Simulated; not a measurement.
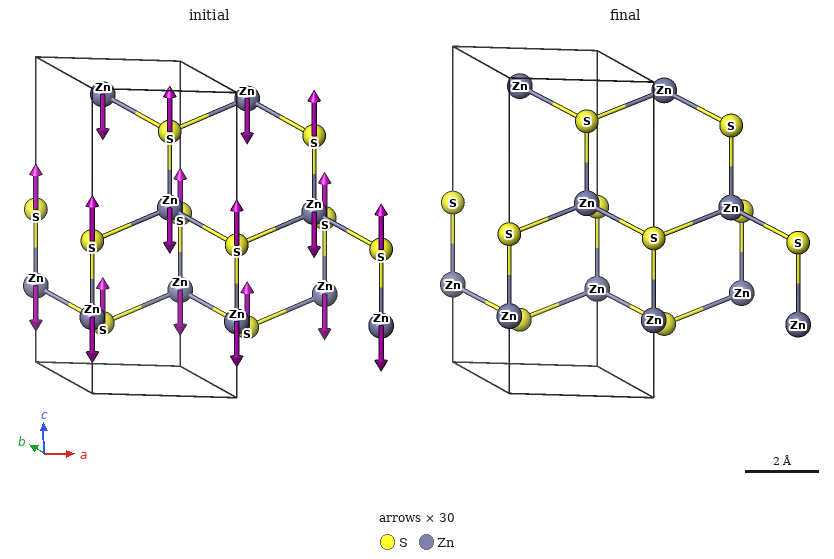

The structure of a crystal of ZnS (set up in R3m) before (left) and after (right) a relaxation, at one scale. The purple arrows give the displacements (the part carried along by the change of the cell is left out), magnified 30 times.

Style: ball-and-stick. Shown: the conventional cell (3 times the calculation's cell), repeated 2 × 1 × 1 with one cell outlined, slightly off an axis. Lengths and directions refer to the drawn axes.

Case: film's bulk on the substrate's plane, third vector and atoms relaxed.

Theory: DFT PBEsol, scalar-relativistic, plane waves, PAW. (plane-wave cutoff 420 eV; k-point mesh 9 × 9 × 12; occupations gaussian; smearing width 0.1 eV; no spin polarisation; cell relaxed at fixed a, b, gamma; force threshold 0.01 eV/Å; at most 50 steps)

> Summarise the run.

The energy falls by 43.9 meV per atom in 4 accepted moves (5 points after the start). Largest force component: 1.2 eV/Å at the start, under 0.0001 eV/Å at the end. Pressure: −1.21 GPa at the start and −5.23 GPa at the end. At 1 point the geometry stayed and the basis and grid were re-selected for the new cell (energy shift of 0.3 meV per atom at most each time). The largest moves relative to the cell, 0.044 Å, are those of S and Zn atoms. By element the largest moves are Zn 0.044 Å, S 0.044 Å. The drawn cell changes as follows: a = b unchanged at 4.013 Å, c 8.655 → 8.954 Å (+3.5 %); the volume changes by +3.5 %. Near-neighbour distances that change, for instance: S–Zn 2.164 → 2.326 Å, S–Zn 2.427 → 2.409 Å. The space group stays R3m (No. 160).

Cost: the PBEsol cell relaxation behind this (2 atoms in its input) took 24 s on 2 threads of Intel Xeon 6975P-C (Granite Rapids), with a peak memory of 0.57 GiB. Launch command: `dft run input.yaml --threads 2 --pin off --max-ram 5120MiB --backend cpu --events-out ev --progress --plain --runs-dir out`. The host was shared, so the time is rough. The program was a development build.
